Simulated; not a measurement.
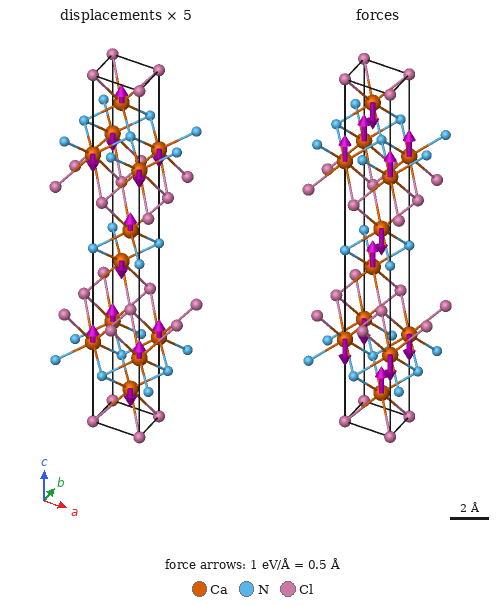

Left: a symmetric starting cell of Ca2NCl, with purple arrows for the displacements applied to it (without the part that the change of the cell carries along). Right: the displaced structure with the computed forces. Besides, the cell is strained by −1.2 % along c and −2.7 % across it (volume −6.4 %). A ball-and-stick model of the conventional cell (3 times the calculation's cell), seen slightly off an axis. Lengths and directions refer to the drawn axes.

All numbers below come from DFT PBEsol, scalar-relativistic, plane waves, PAW. Settings: plane-wave cutoff 420 eV; k-point mesh 9 × 9 × 9; occupations gaussian; smearing width 0.02 eV; no spin polarisation.

> Describe the distortion and the response.

The Ca atoms are displaced by 0.21 Å relative to the cell. No relaxation follows. The starting cell wasn't computed here and needn't be at equilibrium, so pressure and forces aren't due to the change alone. Some distances before and after: Ca–Cl 2.951 → 2.750 Å, Ca–N 2.442 → 2.500 Å. The space group stays R-3m (No. 166). The pressure is −0.2 GPa (not all of it need come from the change, since the unchanged cell can be under pressure at this level too). The principal stresses (compression positive) are −6.6 GPa along c and 3.0 GPa across it. The largest forces, 3.1 eV/Å, act on 2 Ca atoms of the calculation's cell. The forces point straight back along the displacements (cosine −1.00).

Time and hardware: the PBEsol single point behind this (4 atoms in its input) took 20 s (wall time) on one thread (processor not recorded). The command was `dft run input.yaml --threads 1 --pin off --max-ram 1331MiB --backend cpu --events-out ev --progress --plain --runs-dir out`. The program was a development build.
